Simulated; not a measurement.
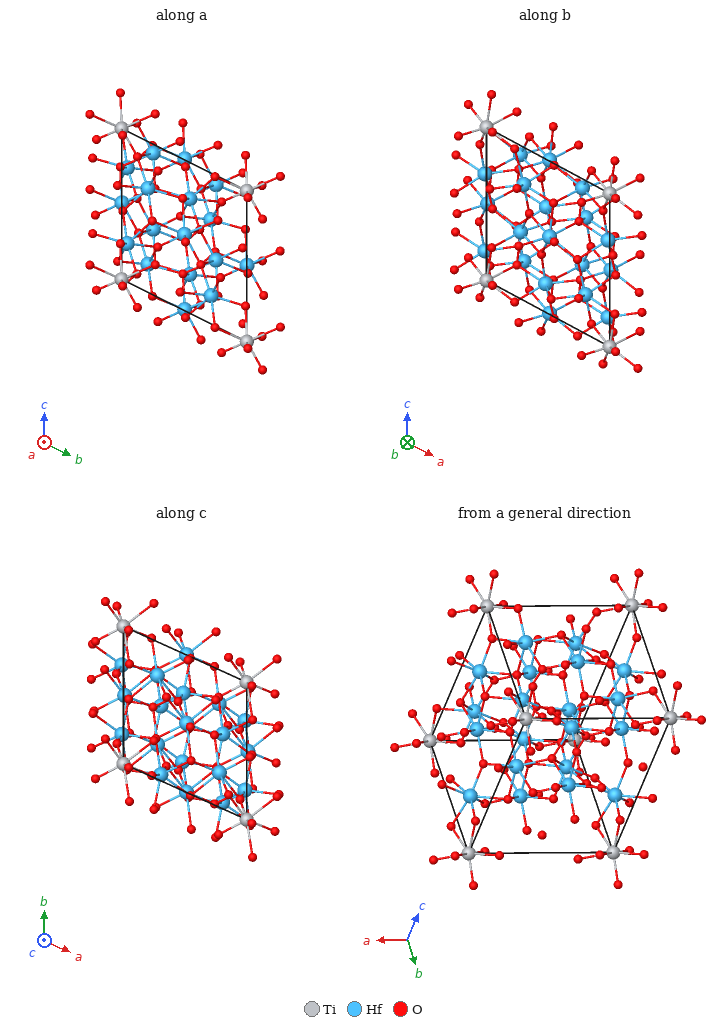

View along the a axis, along the b axis, along the c axis and from a general direction, drawn as a ball-and-stick model. The parallelepiped is the cell (the run's own, in a reduced setting). Some neighbours outside the box are added.

Edges and angles: a = 8.498 Å, b = 8.498 Å, c = 9.476 Å, α = 108.21°, β = 110.82°, γ = 104.79°.

The composition is Hf$_{15}$TiO$_{32}$.

Question: Describe the coordination of Hf.

Answer: Seven O at about 2.0 to 2.3 Å. Not all metal-metal contacts are counted.

Question: Describe the environment of the Ti atoms.

Answer: Seven O at about 1.9 to 2.3 Å. Not all metal-metal contacts are counted.

Question: How far does the bonding extend?

Answer: The bonds build a three-dimensional framework.

The initial geometry was a structure as deposited in the Crystallography Open Database, repeated into a supercell with a point defect put in. The atoms were relaxed in a fixed cell with the program, DFT, PBE, plane-wave PAW, scalar-relativistic, frozen cores.

Cost: the run behind this (48 atoms in its input) took 20 min on 4 threads of Arm Neoverse V1, with a peak memory of 6.5 GiB. Command: `dft run input.yaml --threads 4 --pin off --max-ram 8192MiB --backend cpu --events-out ev --progress --plain --runs-dir out`. The host was shared with other jobs. The program was a development build.
